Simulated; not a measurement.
Single-point calculation of W16S31 (part 3 of 3)

The same run, continued: W16S31 (defect cell, 47 atoms in the cell); DFT PBE, scalar-relativistic, plane waves, PAW, spin-polarised; cutoff 420 eV, 2×1×1 k-mesh, Gaussian smearing of 0.05 eV, collinear spins. The structure derives from an entry of the Crystallography Open Database.

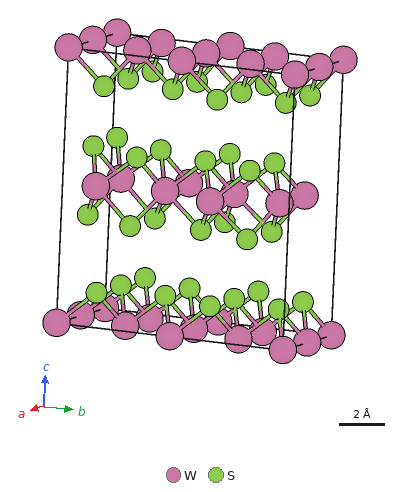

**Figure 1.** The structure (ball-and-stick view of the cell of the calculation, seen slightly off an axis). An atom can appear more than once, as a periodic image.

## Output, continued
```
  k-point 1 ↓: bands = ["-63.1490", "-63.0942", "-63.0800", "-63.0783", "-63.0693", "-63.0610", "-63.0602", "-63.0546", "-63.0543", "-63.0537", "-63.0514", "-63.0474", "-63.0443", "-63.0424", "-63.0302", "-63.0261", "-27.5409", "-27.5173", "-27.4978", "-27.4958", "-27.4943", "-27.4829", "-27.4415", "-27.4411", "-27.4400", "-27.4395", "-27.4300", "-27.4078", "-27.4015", "-27.3989", "-27.3853", "-27.3716", "-27.3698", "-27.3525", "-27.3410", "-27.3390", "-27.3375", "-27.3363", "-27.3273", "-27.3209",
      "-27.3157", "-27.3153", "-27.3150", "-27.3145", "-27.3140", "-27.3132", "-27.3115", "-27.2990", "-27.2947", "-27.2932", "-27.2913", "-27.2886", "-27.2786", "-27.2752", "-27.2739", "-27.2694", "-27.2690", "-27.2680", "-27.2672", "-27.2655", "-27.2387", "-27.2363", "-27.1617", "-27.1453", "-3.3685", "-3.3260", "-3.1635", "-3.1016", "-2.6043", "-2.5884", "-2.5784", "-2.5198", "-2.4316", "-2.4151", "-2.4037", "-2.3066", "-2.2560", "-2.1697", "-1.9604", "-1.9362",
      "-1.9219", "-1.9020", "-1.8913", "-1.8179", "-1.7102", "-1.6915", "-1.6838", "-1.6236", "-1.5844", "-1.5450", "-1.5347", "-1.5016", "-1.4356", "-1.4316", "-1.4023", "4.7436", "4.7933", "4.9946", "5.0467", "5.0496", "5.0623", "5.0776", "5.0930", "5.1019", "5.1325", "5.1467", "5.1870", "5.2273", "5.2912", "5.3147", "5.3407", "5.4229", "5.5906", "5.6518", "5.7393", "5.9723", "6.0612", "6.0844", "6.1443", "6.1669",
      "6.2055", "6.2589", "6.2938", "6.3726", "6.4401", "6.4567", "6.4743", "6.5004", "6.5267", "6.5436", "6.5542", "6.5769", "6.5790", "6.5849", "6.6019", "6.6346", "6.6474", "6.8186", "6.8444", "6.9883", "7.0165", "7.0943", "7.1202", "7.1866", "7.2089", "7.2380", "7.2511", "7.2885", "7.4245", "7.4509", "7.4743", "7.5223", "7.5576", "7.5850", "7.6369", "7.6544", "7.6581", "7.8985", "7.9297", "7.9951",
      "8.0429", "8.1321", "8.1555", "8.4136", "8.5175", "8.5358", "8.5417", "8.5546", "8.5561", "8.5623", "8.5707", "8.5976", "8.6074", "8.6180", "8.6267", "8.7076", "8.7413", "8.9629", "9.0187", "9.0735", "9.1870", "9.2390", "9.3241", "9.3967", "9.4039", "9.4618", "9.6701", "9.7958", "9.8066", "9.8778", "9.9206", "9.9242", "9.9262", "9.9406", "9.9459", "10.0051", "10.1249", "10.1616", "10.2651", "10.3032",
      "10.3266", "10.6558", "10.6600", "10.6873", "10.6920", "12.0843", "12.2769", "12.6795", "12.7162", "12.7704", "12.8148", "12.8884", "12.9587", "13.0342", "13.0370", "13.0747", "13.0841", "13.2107", "13.2635", "13.2917", "13.3798", "13.4018", "13.4126", "13.5754", "13.6193", "13.6448", "13.6748", "13.7785", "13.7885", "13.8026", "13.8509", "13.8717", "13.9013", "13.9210", "13.9465", "13.9642", "14.0207", "14.0576", "14.0943", "14.1337",
      "14.1534", "14.1642", "14.1992", "14.2578", "14.2841", "14.3713", "14.4117", "14.4371", "14.5068", "14.6642", "14.7121", "14.7511", "14.8834"]
--- Löwdin populations: 47 sites ---
  site symbol       q [e]    m [muB]
     0      W     13.5319     0.0000
     1      W     13.5314    -0.0000
     2      W     13.5321     0.0000
     3      W     13.5612     0.0000
     4      W     13.5324    -0.0000
     5      W     13.5620     0.0000
     6      W     13.5318    -0.0000
     7      W     13.5418    -0.0000
     8      W     13.5320     0.0000
     9      W     13.5354    -0.0000
    10      W     13.5309    -0.0000
    11      W     13.5348    -0.0000
    12      W     13.5315     0.0000
    13      W     13.5349    -0.0000
    14      W     13.5641     0.0000
    15      W     13.5370    -0.0000
    16      S      6.1242     0.0000
    17      S      6.1200     0.0000
    18      S      6.1137     0.0000
    19      S      6.1204     0.0000
    20      S      6.1141    -0.0000
    21      S      6.1298     0.0000
    22      S      6.1154    -0.0000
    23      S      6.1195     0.0000
    24      S      6.1159     0.0000
    25      S      6.1217     0.0000
    26      S      6.1143     0.0000
    27      S      6.1216     0.0000
    28      S      6.1149     0.0000
    29      S      6.1135    -0.0000
    30      S      6.1162    -0.0000
    31      S      6.0949    -0.0000
    32      S      6.0964    -0.0000
    33      S      6.0992    -0.0000
    34      S      6.1154     0.0000
    35      S      6.0989    -0.0000
    36      S      6.1136     0.0000
    37      S      6.1155     0.0000
    38      S      6.1145    -0.0000
    39      S      6.1144     0.0000
    40      S      6.1149    -0.0000
    41      S      6.1144    -0.0000
    42      S      6.1177    -0.0000
    43      S      6.1133    -0.0000
    44      S      6.1163     0.0000
    45      S      6.1156    -0.0000
    46      S      6.1163    -0.0000
  spilling = 0.009338 (of n_electrons = 410.000000)
--- Bader charges: 47 sites ---
  site symbol  charge [e]  shift [e]    m [muB]
     0      W      1.3705     0.0050     0.0000
     1      W      1.3697     0.0050     0.0000
     2      W      1.3702     0.0050     0.0000
     3      W      1.1711     0.0042     0.0000
     4      W      1.3697     0.0050     0.0000
     5      W      1.1702     0.0042     0.0000
     6      W      1.3701     0.0050     0.0000
     7      W      1.3489     0.0046     0.0000
     8      W      1.3696     0.0050     0.0000
     9      W      1.3615     0.0049     0.0000
    10      W      1.3697     0.0050     0.0000
    11      W      1.3678     0.0048     0.0000
    12      W      1.3692     0.0050     0.0000
    13      W      1.3675     0.0048     0.0000
    14      W      1.1767     0.0043     0.0000
    15      W      1.3636     0.0049     0.0000
    16      S     -0.7132     0.0023     0.0000
    17      S     -0.7027     0.0024     0.0000
    18      S     -0.6849     0.0025     0.0000
    19      S     -0.7030     0.0024     0.0000
    20      S     -0.6855     0.0025     0.0000
    21      S     -0.6936     0.0024     0.0000
    22      S     -0.6855     0.0025     0.0000
    23      S     -0.6901     0.0024     0.0000
    24      S     -0.6856     0.0025     0.0000
    25      S     -0.7032     0.0024     0.0000
    26      S     -0.6852     0.0025     0.0000
    27      S     -0.7031     0.0023     0.0000
    28      S     -0.6851     0.0025     0.0000
    29      S     -0.6848     0.0025     0.0000
    30      S     -0.6869     0.0025     0.0000
    31      S     -0.7019     0.0027     0.0000
    32      S     -0.6540     0.0025     0.0000
    33      S     -0.6667     0.0025     0.0000
    34      S     -0.6850     0.0025     0.0000
    35      S     -0.6665     0.0025     0.0000
    36      S     -0.6846     0.0025     0.0000
    37      S     -0.6848     0.0025     0.0000
    38      S     -0.6851     0.0025     0.0000
    39      S     -0.6854     0.0025     0.0000
    40      S     -0.6853     0.0025     0.0000
    41      S     -0.6748     0.0024     0.0000
    42      S     -0.6866     0.0025     0.0000
    43      S     -0.6753     0.0024     0.0000
    44      S     -0.6860     0.0025     0.0000
    45      S     -0.6854     0.0025     0.0000
    46      S     -0.6859     0.0025     0.0000
  estimated error of the sums over rays = 4.4e-4 e
```

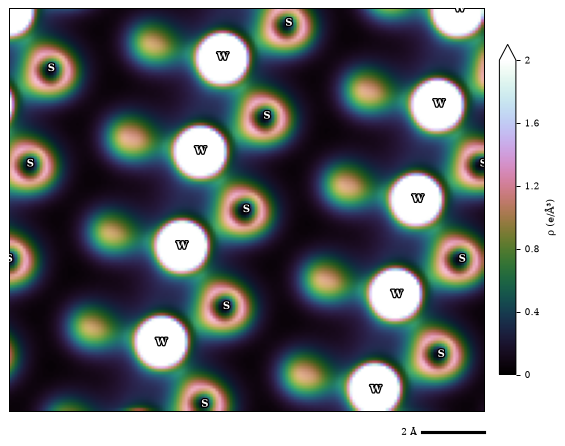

**Figure 2.** Valence pseudo-density on the (111) plane of the calculation cell. Atoms in the plane: W and S. W–S (2.41 Å): ρ at the midpoint is about 0.62 e/Å³. W–S (2.41 Å): ρ at the midpoint is about 0.62 e/Å³. Away from the nuclei the density in this plane falls to 0.03 e/Å³ at its lowest. In a PAW calculation such maps are meaningful between the atoms, not at the nuclei.

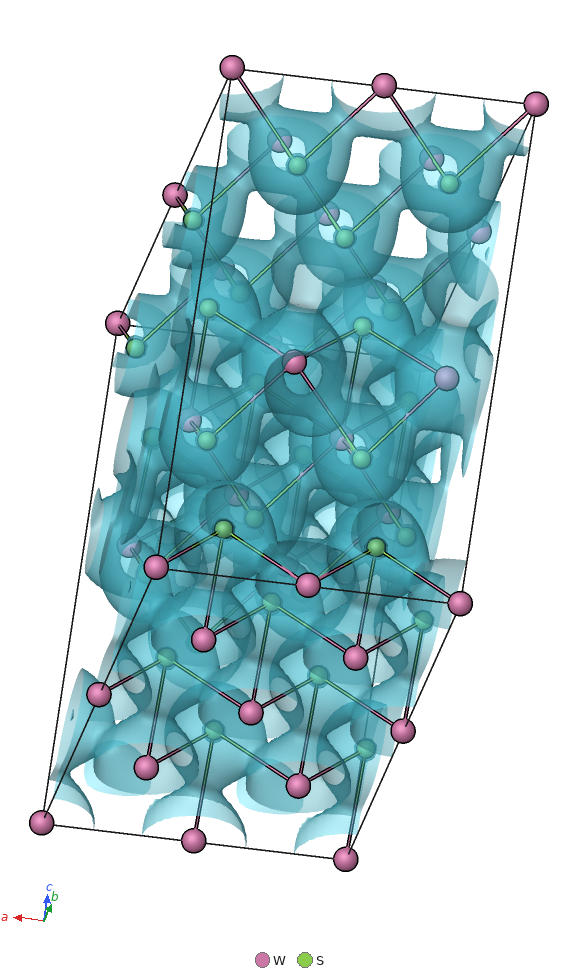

**Figure 3.** Isosurface of the valence electron density at 0.5 e/Å³ (cyan), seen at an oblique angle. Sticks mark near contacts. The outline is the calculation cell. At this value the density is joined into sheets; it holds about 70 % of the electrons treated as valence (semicore included). On the grid the lowest density along these lines, outside the cores, is 0.65 e/Å³ (W–S, 2.38 Å) and 0.61 e/Å³ (W–S, 2.42 Å).

The run was set up as follows.

## The input
```yaml
crystal:
  lattice:
    - [-3.158, -5.469816, -1.0e-06]
    - [9.474, -5.469816, 0.0]
    - [0.0, 1.823272, 12.326667]
  atoms:
    - { symbol: W, position: [0.0007795076, 0.0004777921, 0.0013642632] }
    - { symbol: W, position: [0.5008880843, 0.0004850229, 0.0019656681] }
    - { symbol: W, position: [0.2507723701, 0.250520908, 0.0019321116] }
    - { symbol: W, position: [0.3682555971, 0.1221232955, 0.5031130377], spin: 0.2 }
    - { symbol: W, position: [0.7510697567, 0.250544178, 0.0019964179] }
    - { symbol: W, position: [0.8837617013, 0.1221376602, 0.5030938101], spin: 0.2 }
    - { symbol: W, position: [0.5009695697, 0.5006722165, 0.0021828344] }
    - { symbol: W, position: [0.6243711054, 0.3730011317, 0.4964207768] }
    - { symbol: W, position: [0.0009080923, 0.500636643, 0.0021795276] }
    - { symbol: W, position: [0.1248071528, 0.3716944793, 0.4982294334] }
    - { symbol: W, position: [0.7509624412, 0.7507565601, 0.0021745714] }
    - { symbol: W, position: [0.8748249514, 0.6254690451, 0.4971427531] }
    - { symbol: W, position: [0.2508566805, 0.7507323524, 0.0021676665] }
    - { symbol: W, position: [0.3741577467, 0.6255011969, 0.4971248055] }
    - { symbol: W, position: [0.126097524, 0.8822599041, 0.5034868679], spin: 0.2 }
    - { symbol: W, position: [0.6257212679, 0.8781196747, 0.5022429304] }
    - { symbol: S, position: [0.5937708797, 0.0314017454, 0.3750280457], spin: 0.2 }
    - { symbol: S, position: [0.3376721498, 0.2731220015, 0.3713279191], spin: 0.2 }
    - { symbol: S, position: [0.4688648817, 0.1566573936, 0.8742686423] }
    - { symbol: S, position: [0.8480180187, 0.2731409586, 0.3712936771], spin: 0.2 }
    - { symbol: S, position: [0.9687980784, 0.1568055611, 0.8739849415] }
    - { symbol: S, position: [0.5922501786, 0.531122379, 0.3689983037] }
    - { symbol: S, position: [0.7187821861, 0.4067931285, 0.8743143745] }
    - { symbol: S, position: [0.0925413243, 0.5294377947, 0.3701482874] }
    - { symbol: S, position: [0.2188491484, 0.4067749077, 0.8742882035] }
    - { symbol: S, position: [0.8475159018, 0.7896761656, 0.3740409886], spin: 0.2 }
    - { symbol: S, position: [0.9687360154, 0.656614512, 0.8743728058] }
    - { symbol: S, position: [0.3395127225, 0.7896907693, 0.3739863119], spin: 0.2 }
    - { symbol: S, position: [0.4688319575, 0.6566370268, 0.8743856697] }
    - { symbol: S, position: [0.2190695188, 0.9064490925, 0.8740109454] }
    - { symbol: S, position: [0.7184140965, 0.9064163963, 0.8739895466] }
    - { symbol: S, position: [0.1587697607, 0.0537921476, 0.6338187979], spin: 0.2 }
    - { symbol: S, position: [0.6579810684, 0.0563614637, 0.6299153455] }
    - { symbol: S, position: [0.4092378133, 0.3011219893, 0.6263403251] }
    - { symbol: S, position: [0.5330614914, 0.1778908393, 0.1296877273] }
    - { symbol: S, position: [0.9049003608, 0.3011348475, 0.626344462] }
    - { symbol: S, position: [0.0330967784, 0.1772197555, 0.1296222236] }
    - { symbol: S, position: [0.6563891721, 0.5512988648, 0.6240043347] }
    - { symbol: S, position: [0.7830604916, 0.4277405326, 0.1298351327] }
    - { symbol: S, position: [0.1564217124, 0.5517096678, 0.6239368105] }
    - { symbol: S, position: [0.2830852431, 0.4277361388, 0.1298030509] }
    - { symbol: S, position: [0.9105302389, 0.8017021862, 0.6279961742] }
    - { symbol: S, position: [0.0330823397, 0.6781674074, 0.1300320257] }
    - { symbol: S, position: [0.4043790391, 0.8016971871, 0.6279512547] }
    - { symbol: S, position: [0.5330370742, 0.6782039475, 0.1300036966] }
    - { symbol: S, position: [0.2822576586, 0.9285877781, 0.1298612114] }
    - { symbol: S, position: [0.7837669909, 0.9285608933, 0.1298949524] }
magnetization:
  spin_polarized: true
basis:
  ecutwfc: 420
  fft_grid_basis: typed
kpoints:
  mp_grid: { grid: [2, 1, 1] }
hamiltonian:
  xc: pbe
  pseudopotentials: { kind: paw }
scf:
  occupations: { method: gaussian, width: 0.05 }
output:
  forces: true
  stress: false
  eigenvalues: true
  bader: true
  write_density: true
  volumetric_format: npy
  populations: true
```

Launch command:
```bash
dft run input.yaml --threads 4 --pin off --max-ram 10240MiB --backend cpu --events-out ev --progress --plain --runs-dir out
```

## Summary

| quantity | value |
| --- | --- |
| outcome | converged |
| electrons treated | 410 |
| free energy | −194156.5903 eV |
| Fermi energy | 11.771 eV |
| gap on the k-point mesh | 0.63 eV |
| net moment of the cell | 0.00 μB |
| integrated absolute moment | 0.00 μB |
| largest force (length of the vector) | 0.019 eV/Å |
| hardware | 4 threads of Arm Neoverse V2, 24 GiB of memory available, shared host |
| wall time | 2.6 min (CPU time 10 min) |
| peak memory | 3.5 GiB |

## Notes

Warnings of the run: starting moments were lost or changed. Spin–orbit coupling is left out, which matters for W.
